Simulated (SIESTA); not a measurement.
## WS₂: 7 runs along one coordinate

System: WS₂ (3 atoms in the cell).
Method: Kohn-Sham DFT of a periodic cell, PBEsol, PseudoDojo 0.4 standard, converted to PSML, no spin polarisation (SIESTA 5.4.2).

The 7 runs differ only in the geometry, by an even scaling of the cell at fixed fractional positions. The structure derives from an entry of the Crystallography Open Database.

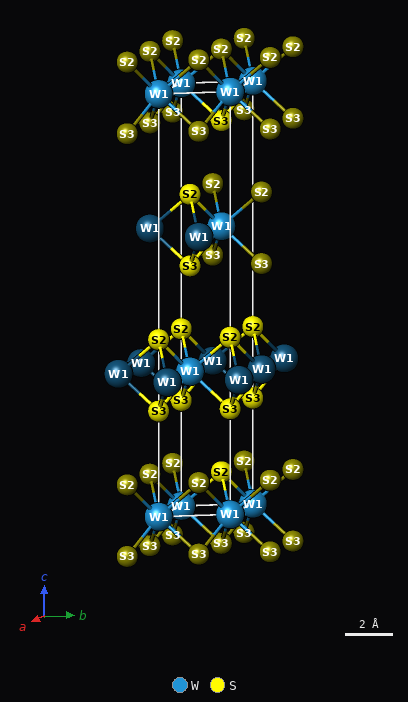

Figure 1. The structure of run 4 (ball-and-stick view of the cell 3 times as large as that of the calculation, set on its symmetry axes, seen slightly off an axis; neighbours outside the cell are drawn fainter; atoms are numbered from 1 in the order of the input). An atom can appear more than once, as a periodic image.

**Input of run 4**
```
SystemName                      Tungstenite
SystemLabel                     WS2
NumberOfSpecies                 2
NumberOfAtoms                   3
%block ChemicalSpeciesLabel
  1  74 W
  2  16 S
%endblock ChemicalSpeciesLabel

LatticeConstant                 1.0 Ang
%block LatticeVectors
     1.5790000000     0.9116360751     6.1633333333
    -1.5790000000     0.9116360751     6.1633333333
     0.0000000000    -1.8232721501     6.1633333333
%endblock LatticeVectors
AtomicCoordinatesFormat         Fractional
%block AtomicCoordinatesAndAtomicSpecies
     0.0000000000     0.0000000000     0.0000000000  1  W
     0.5810000000     0.5810000000     0.5810000000  2  S
     0.7503000000     0.7503000000     0.7503000000  2  S
%endblock AtomicCoordinatesAndAtomicSpecies

%block kgrid.MonkhorstPack
   10   0   0  0.0
    0  10   0  0.0
    0   0  10  0.0
%endblock kgrid.MonkhorstPack
XC.Functional                   GGA
XC.Authors                      PBEsol
PAO.BasisSize                   DZP
PAO.EnergyShift                 0.003 Ry
Mesh.Cutoff                     800 Ry
OccupationFunction              FD
ElectronicTemperature           0.05 eV
MaxSCFIterations                120
SCF.MustConverge                false
SCF.Mixer.Method                Pulay
SCF.Mixer.Weight                0.25
SCF.Mixer.History               8
SCF.DM.Tolerance                5.0e-05
SCF.H.Tolerance                 1.0e-03 eV
WriteForces                     true
Charge.Mulliken                 end
Charge.Hirshfeld                end
Charge.Voronoi                  end
SaveRho                         true
SaveElectrostaticPotential      true
%block PAO.Basis
  W 5
  n=5 0 2
    3.045 0.000
  n=6 0 2
    7.595 0.000
  n=5 1 2
    3.655 0.000
  n=6 1 1
    7.595
  n=5 2 2
    6.615 0.000
%endblock PAO.Basis
```

Command:
```bash
siesta < WS2.fdf > WS2.out 2>&1
```

Run 6 has the same physical settings and fractional positions; its lattice vectors (Å) are:
```
   1.599779    0.923633    6.244439
  -1.599779    0.923633    6.244439
   0.000000   -1.847265    6.244439
```

**Results, with one run withheld**

| run | volume per atom (Å³) | free energy per atom, from the lowest run given (meV) | pressure (GPa) | gap on the mesh (eV) |
| --- | --- | --- | --- | --- |
| 1 | 16.679 | 58.23 | 15.18 | 1.03 |
| 2 | 17.034 | 29.88 | 10.52 | 1.05 |
| 3 | 17.389 | 11.34 | 6.31 | 1.07 |
| 4 | 17.744 | 1.69 | 2.49 | 1.09 |
| 5 | 18.099 | 0.00 | −0.90 | 1.11 |
| 6 | 18.454 | ? | ? | ? |
| 7 | 18.809 | 17.36 | −6.72 | 1.13 |

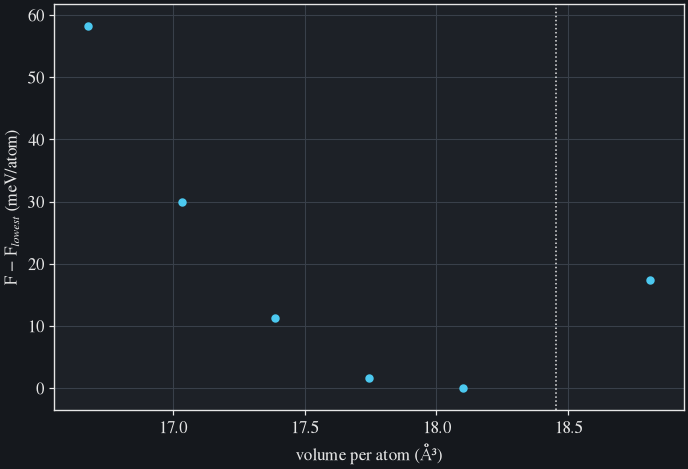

Figure 2. Free energy per atom of the runs given; the dotted line marks run 6.

What should run 6 give?

A cubic polynomial in V^(−2/3) (the Birch–Murnaghan form), fitted to the 6 runs given, misses them by at most 0.01 meV per atom. With x = V^(−2/3) − 0.14778 Å⁻², it reads F = 4.5387 + 4416.2 x + 1.0134e+06 x² + 1.2556e+06 x³ (meV per atom). At run 6 it gives 5.45 meV per atom, and the run itself gives 5.46. The slope of the fit gives a pressure −dF/dV of −3.97 GPa there, and the run prints −3.96 GPa. The fit has its minimum at 18.001 Å³ per atom, where V d²F/dV² gives 169 GPa. Cell shape and fractional positions are held, so this is the stiffness under even scaling; the relaxed bulk modulus wasn't computed and can be far lower in a crystal of layers, chains or molecules like this one. The gap on the mesh goes, without turning, from 1.03 eV in run 1 to 1.13 eV in run 7; run 6 has 1.12 eV. These are gaps of this functional on this mesh, which can miss the band edges; they aren't the measured gap.

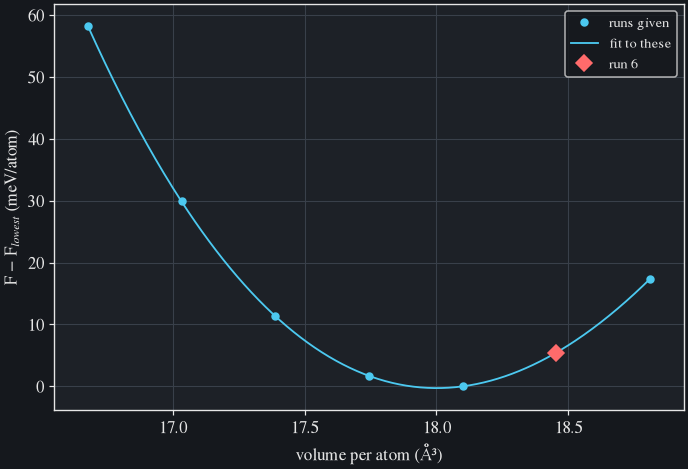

Figure 3. The fit and the withheld run.

**Some lines of the output (run 6)**
```
[...]
outcell: Cell volume (Ang**3)        :     55.3610
stepf: Fermi-Dirac step function
siesta: Etot    =     -2659.509062
siesta: FreeEng =     -2659.509062
        iscf     Eharris(eV)        E_KS(eV)     FreeEng(eV)     dDmax    Ef(eV) dHmax(eV)
siesta: E_KS(eV) =            -2664.7475
siesta: E_KS - E_eggbox =     -2664.7475
siesta: Etot    =     -2664.747501
siesta: FreeEng =     -2664.747501
siesta:         Fermi =      -4.143135
siesta: Cell volume =         55.360994 Ang**3
    Orbital volume contribution        =           2.297504 eV
```

Notes: Points of doubt noted for this run: mulliken charges of long orbitals. Spin–orbit coupling is left out, which matters for W. With a small basis of atomic orbitals these values can differ much from converged plane-wave results.

Cost: 7 timed runs behind this (PBEsol single point; inputs of 3 atoms) took 2.9 to 3.4 min of wall time each (median 3.1 min), on one thread of Arm Neoverse V2. The hosts were shared, so the times are rough.
